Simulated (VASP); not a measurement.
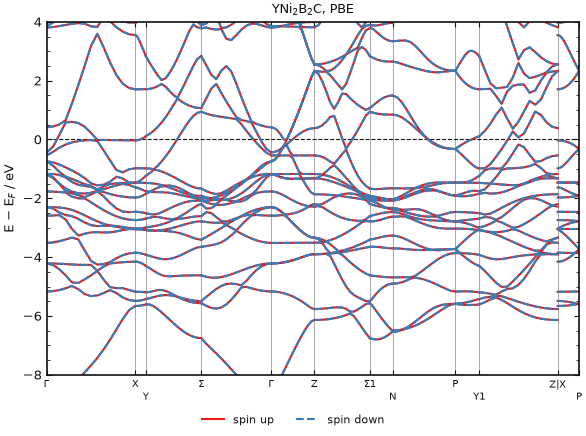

Band structure of YNi2B2C, space group I4/mmm (No. 139), 6 atoms in the primitive cell (a = 3.549 Å, c = 10.373 Å (tetragonal axes)). Level of theory: PBE, VASP PAW PBE potentials, release 64 (Y_sv, Ni, C, B), collinear spin, ferromagnetic start that ends with little or no moment, no spin-orbit coupling, 8×8×8 k mesh, 500 eV cutoff, Fermi-Dirac smearing of 0.05 eV; code VASP. Energies are counted from the Fermi level.

A metal: bands cross the Fermi level along this path. At Z the nearest levels lie 0.54 eV below and 0.38 eV above the Fermi level.

The k mesh is thin for a metal, so its Fermi level is uncertain by some hundredths of an eV. The cell is a database's computed one. Bands are joined in order of energy, so crossings between the computed points show as kinks or gaps. In reduced coordinates of the cell that was run, X is (0, 0, 0.5), Y is (−0.059, 0.059, 0.5), Σ is (−0.279, 0.279, 0.279), Z is (0.5, 0.5, −0.5), Σ1 is (0.279, 0.721, −0.279), N is (0, 0.5, 0), P is (0.25, 0.25, 0.25) and Y1 is (0.5, 0.5, −0.059).

Run time: the PBE band structure behind this (6 atoms in its input) took 25 min of wall time on one MPI rank of Intel Xeon Platinum 8559C (Emerald Rapids). Launch command: `mpirun -np 1 vasp_std > vasp.out`. The host was shared with other jobs.
